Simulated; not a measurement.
```
Ce Si O
1.0
     5.02630   -5.02630    0.00000
    -5.02630   -5.02630    0.00000
     0.00000    0.00000   -7.37173
Ce Si O
1 7 16
Direct
  0.50000 0.50000 0.99927
  0.00000 0.50000 0.57888
  0.00000 0.00000 0.00022
  0.50000 0.00000 0.42124
  0.80028 0.28878 0.27036
  0.28873 0.19916 0.72972
  0.19972 0.71122 0.27036
  0.71127 0.80084 0.72972
  0.90792 0.32528 0.46440
  0.48685 0.25013 0.81669
  0.39582 0.83791 0.29856
  0.83142 0.93494 0.86685
  0.93483 0.16894 0.13315
  0.32510 0.09217 0.53546
  0.25217 0.51341 0.18350
  0.83731 0.60392 0.70150
  0.74783 0.48659 0.18350
  0.16269 0.39608 0.70150
  0.06517 0.83106 0.13315
  0.67490 0.90783 0.53546
  0.60418 0.16209 0.29856
  0.16858 0.06506 0.86685
  0.09208 0.67472 0.46440
  0.51315 0.74987 0.81669
```

The SCF solution may not be the lowest one; Hubbard U of 5 eV on Ce f only; spin-polarised.

Method: DFT PBE+U, scalar-relativistic, plane waves, PAW.

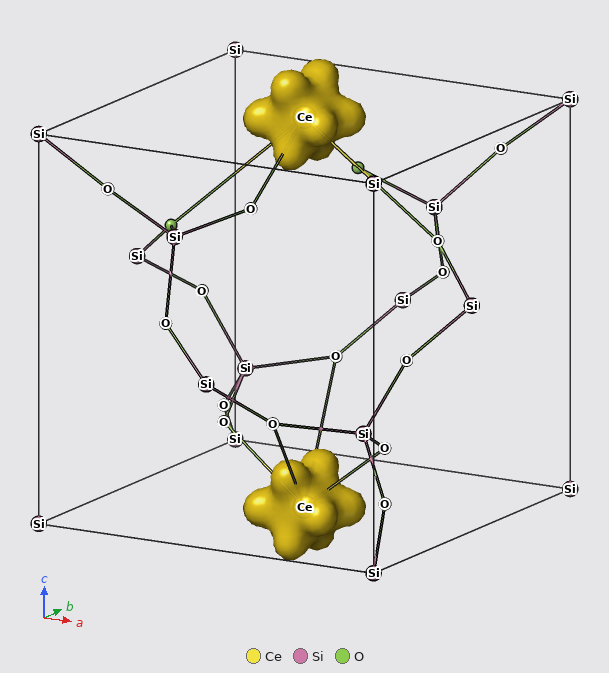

CeSi$_{7}$O$_{16}$ (cell charge −1, with a compensating background) (cell with a defect). Isosurfaces of the spin density at +0.08 (yellow) and −0.08 e/Å³ (cyan), seen at an oblique angle. Sticks mark near contacts.

The density is the valence pseudo-density of a PAW calculation; it isn't the true density close to the nuclei.

Question: Which atoms carry the moments, and with what signs?

Answer: The spin density sits on Ce: +0.9 μB in one cell of 24 atoms: a single local moment. The cell of the calculation (24 atoms) carries 1.0 μB of net spin moment. Only one sign reaches the isovalue.

Time and hardware: the PBE+U relaxation behind this (24 atoms in its input) took 34 s of wall time on 8 threads of Arm Neoverse V2, with a peak memory of 1 GiB. Command: `dft run input.yaml --threads 8 --pin off --max-ram 16384MiB --backend cpu --events-out ev --progress --plain --runs-dir out`. The host was shared with other jobs. The program was a development build.
